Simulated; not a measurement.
# Geometry relaxation, with input and output: CdSe (part 2 of 2)

Continued. System: CdSe (F-43m, 2 atoms in the cell). Method: DFT PBE, scalar-relativistic, plane waves, PAW, no spin polarisation; cutoff 420 eV, 10×10×10 k-mesh, Gaussian smearing of 0.02 eV. The structure derives from a Materials Project entry.

```
basis re-selected at this cell: Δ(F+E_penalty+E_count) = -3.206e-4 eV, ΔP = -0.003 GPa vs the last step (what re-selecting the basis moved, of the pressure what is left beyond the Pulay correction that the steps carried, after the strain that the cell walked since its last selection, with what the two solves' SCF thresholds leave and, on support functions, any second-order correction that the steps lacked; it is no measure of the basis error at this ecutwfc). This SCF's stress stands 1.86e-2 GPa from its target on what of the cell is left free (relax.cell.stress_tol is 5.00e-2 GPa) and its largest allowed force component is 2.89e-17 eV/Å (relax.f_tol is 5.00e-3 eV/Å): within both
SCF converged after 7 iterations
Free energy (F): -13724.796777 eV
Harris-Foulkes:  -13724.796777 eV  (|F-HF|=4.18e-11)
Internal energy: -13724.796777 eV  (E = F + TS)
E sigma→0 (E₀):  -13724.796777 eV
Fermi energy:    6.941748 eV
--- Per-component energies (eV) ---
  E_band       = -913.617038
  E_kinetic    = 622.765324
  E_local      = -6505.064308  (includes V_loc(G=0)·N_el)
  E_nonlocal   = -562.148018
  E_hartree    = 3085.852672
  E_xc         = -280.513047
  E_vxc        = -319.199182  (∫ρ·V_xc dr)
  E_paw        = -5994.900417  (= ΣΔE_a)
  E_vpaw       = -321.675538  (= ΣTr[D̂ρ^β])
  E_aug_tail   = -0.000621  (compensation charges beyond the density's cutoff)
  E_ewald      = -4090.788362
  E_smearing   = -0.000000  (= −TS)
  E_closure    = 0.000000  (closes the sum)
  Σ components = -13724.796777   (vs F -13724.796777, Δ=0.00e0)
--- Forces (eV/Å), atoms counted from 1 ---
  atom   1  Cd     0.00000000     0.00000000     0.00000000
  atom   2  Se     0.00000000    -0.00000000    -0.00000000
  max |Σ_I F_I| component: 4.39e-17 eV/Å
--- Stress (GPa, compression-positive) ---
       -0.018625      -0.000000      -0.000000
       -0.000000      -0.018625       0.000000
       -0.000000       0.000000      -0.018625
  P = ⅓ Tr σ = -0.0186 GPa (-0.186 kbar)
--- Band table (eV; the first three rows and the last of 47) ---
  k-point 0: bands = ["-94.8339", "-55.9023", "-55.9023", "-55.9023", "-39.8522", "-39.8522", "-39.8522", "-39.8495", "-39.8495", "-5.5997", "-1.0613", "-1.0613", "-1.0613", "-0.7435", "-0.7435", "6.6942", "6.6942", "6.6942", "7.1884", "12.6303", "12.6303", "12.6303"]
  k-point 1: bands = ["-94.8339", "-55.9023", "-55.9023", "-55.9023", "-39.8522", "-39.8522", "-39.8522", "-39.8495", "-39.8495", "-5.5690", "-1.0516", "-1.0516", "-1.0329", "-0.7440", "-0.7440", "5.8026", "6.6207", "6.6207", "7.9712", "12.4535", "12.7561", "12.7561"]
  k-point 2: bands = ["-94.8339", "-55.9023", "-55.9023", "-55.9023", "-39.8523", "-39.8522", "-39.8522", "-39.8495", "-39.8495", "-5.4881", "-1.0279", "-1.0279", "-0.9414", "-0.7435", "-0.7435", "4.6995", "6.4396", "6.4396", "8.6847", "12.3902", "13.0172", "13.0172"]
  k-point 46: bands = ["-94.8339", "-55.9024", "-55.9024", "-55.9024", "-39.8523", "-39.8522", "-39.8522", "-39.8495", "-39.8495", "-5.1712", "-0.8981", "-0.8943", "-0.7832", "-0.7289", "-0.3388", "2.9586", "4.7007", "4.7447", "11.3540", "11.5069", "13.5520", "14.4375"]
--- Relaxed structure (3 steps of the walk, 3 accepted, 1 SCFs on fresh bases) ---
  F+E_penalty+E_count = -13724.79677736 eV   max|allowed force component| = 2.891e-17 eV/Å   (the final SCF, on the basis selected at the relaxed cell)
  cell:  # Å, volume = 59.4906 Å³
    - [-1.528611609868677e-34, 3.0984146744639847, 3.0984146744639847]
    - [3.0984146744639847, 3.311991821382133e-33, 3.0984146744639847]
    - [3.0984146744639847, 3.0984146744639847, 4.483927388948119e-33]
  atoms:
    - { symbol: Cd, position: [7.396715944155539e-34, -6.1944228931620595e-34, -8.860377049712819e-34] }
    - { symbol: Se, position: [0.75, 0.75, 0.75] }
```

Trajectory as extended XYZ (Å, eV, eV/Å), 4 frames, from step=1 to step=4
```
2
Lattice="0.0000 3.0703 3.0703 3.0703 0.0000 3.0703 3.0703 3.0703 0.0000" Properties=species:S:1:pos:R:3:forces:R:3 step=1 energy=-13724.79059 pressure_GPa=1.29
Cd    0.0000    0.0000    0.0000    0.0000   0.0000   0.0000
Se    4.6054    4.6054    4.6054    0.0000   0.0000   0.0000
2
Lattice="0.0000 3.1054 3.1054 3.1054 0.0000 3.1054 3.1054 3.1054 0.0000" Properties=species:S:1:pos:R:3:forces:R:3 step=2 energy=-13724.79596 pressure_GPa=-0.31
Cd    0.0000    0.0000    0.0000    0.0000   0.0000   0.0000
Se    4.6581    4.6581    4.6581    0.0000   0.0000   0.0000
2
Lattice="0.0000 3.0984 3.0984 3.0984 0.0000 3.0984 3.0984 3.0984 0.0000" Properties=species:S:1:pos:R:3:forces:R:3 step=3 energy=-13724.79646 pressure_GPa=-0.02
Cd    0.0000    0.0000    0.0000    0.0000   0.0000   0.0000
Se    4.6476    4.6476    4.6476    0.0000   0.0000   0.0000
2
Lattice="0.0000 3.0984 3.0984 3.0984 0.0000 3.0984 3.0984 3.0984 0.0000" Properties=species:S:1:pos:R:3:forces:R:3 step=4 energy=-13724.79678 pressure_GPa=-0.02
Cd    0.0000    0.0000    0.0000    0.0000   0.0000   0.0000
Se    4.6476    4.6476    4.6476    0.0000   0.0000   0.0000
```

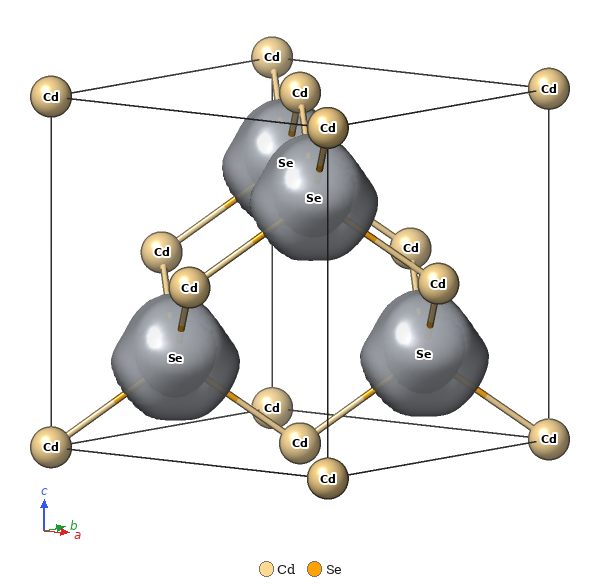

Fig. 1: Isosurface of the electron localisation function at 0.75 (grey), seen at an oblique angle. Core shells and regions of very low density are left out. Sticks mark near contacts. The outline is the cell set on symmetry axes. Along the contacts the grid gives the following. Cd–Se (2.68 Å): the ELF peaks at about 0.80 in the valence shell of Se, 0.8 Å from its nucleus, and drops to about 0.15 between the two atoms. The fields are those of the smooth PAW valence density.

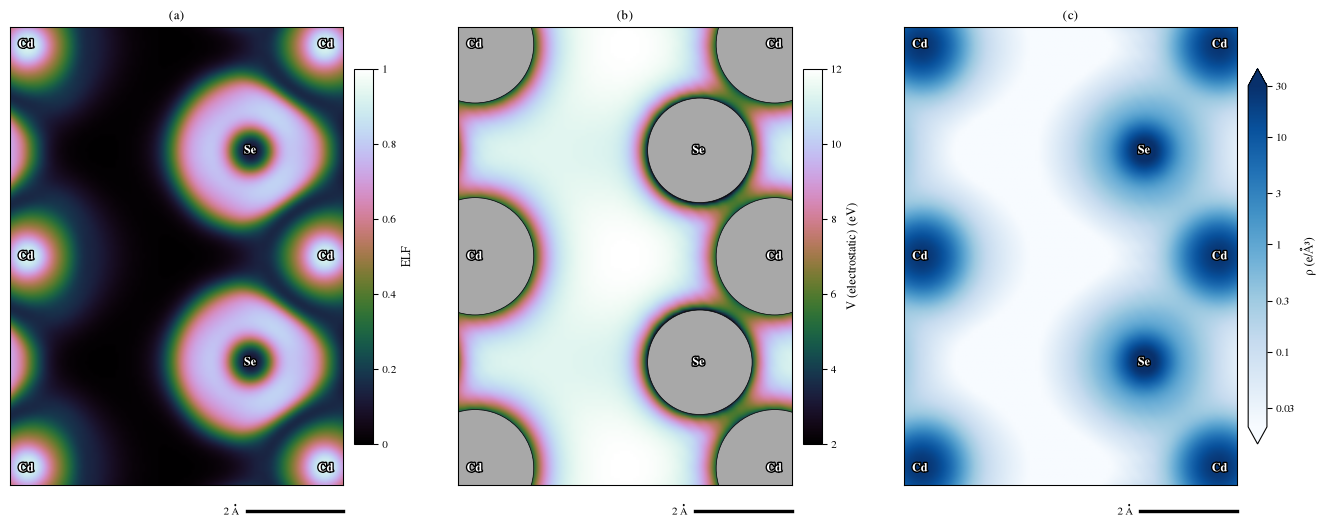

Fig. 2: (a) ELF; (b) electrostatic potential (local pseudopotential plus Hartree) felt by an electron; (c) valence pseudo-density on the (011) plane of the conventional cell. Grey discs, where drawn, cover atomic cores. Atoms in the plane: Cd and Se. Cd–Se (2.68 Å): ρ is about 0.35 e/Å³ halfway; the ELF peaks at about 0.80 in the valence shell of Se, 0.8 Å from its nucleus, and drops to about 0.15 between the two atoms. Away from the nuclei the density in this plane falls to 0.008 e/Å³ at its lowest. The strong features right at Cd lie inside the PAW spheres (semicore, d or f shells) and say nothing about bonding. Outside the cores the potential energy rises away from the atoms and is highest about 2.6 Å from the nearest atoms; outside the discs it spans about 10 eV, and its zero is arbitrary.

This output came from the following input.

Input
```yaml
crystal:
  lattice:
    - [0.0, 3.0702711986, 3.0702711986]
    - [3.0702711986, 0.0, 3.0702711986]
    - [3.0702711986, 3.0702711986, 0.0]
  atoms:
    - { symbol: Cd, position: [0.0, 0.0, 0.0] }
    - { symbol: Se, position: [0.75, 0.75, 0.75] }
basis:
  ecutwfc: 420
kpoints:
  mp_grid: { grid: [10, 10, 10] }
hamiltonian:
  xc: pbe
scf:
  occupations: { method: gaussian, width: 0.02 }
output:
  forces: true
  stress: true
  eigenvalues: true
  write_density: true
  write_potential: true
  elf: true
  volumetric_format: npy
relax:
  adjacent_minimum: "off"
  f_tol: 0.005
  max_steps: 80
  cell: { stress_tol: 0.05 }
```

Command:
```bash
dft run input.yaml --threads 1 --pin off --max-ram 2560MiB --backend cpu --events-out ev --progress --plain --runs-dir out
```

Key numbers

```json
{"quantity": "outcome", "value": "converged"}
{"quantity": "space group (tolerance 0.01 Å)", "value": "F-43m (216)"}
{"quantity": "electrons treated", "value": "36"}
{"quantity": "free energy", "value": "−13724.7968 eV"}
{"quantity": "Fermi energy", "value": "6.942 eV"}
{"quantity": "gap on the k-point mesh", "value": "0.49 eV"}
{"quantity": "pressure", "value": "−0.02 GPa"}
{"quantity": "final volume", "value": "59.49 Å³"}
{"quantity": "largest force (length of the vector) at the end", "value": "under 0.001 eV/Å"}
{"quantity": "final cell", "value": "a = 4.382 Å, b = 4.382 Å, c = 4.382 Å, α = 60.00°, β = 60.00°, γ = 60.00°"}
{"quantity": "hardware", "value": "1 thread of Intel Xeon @ 2.50GHz (Skylake/Cascade Lake), 32 GiB of memory available, shared host"}
{"quantity": "wall time", "value": "52 s"}
{"quantity": "peak memory", "value": "0.46 GiB"}
```
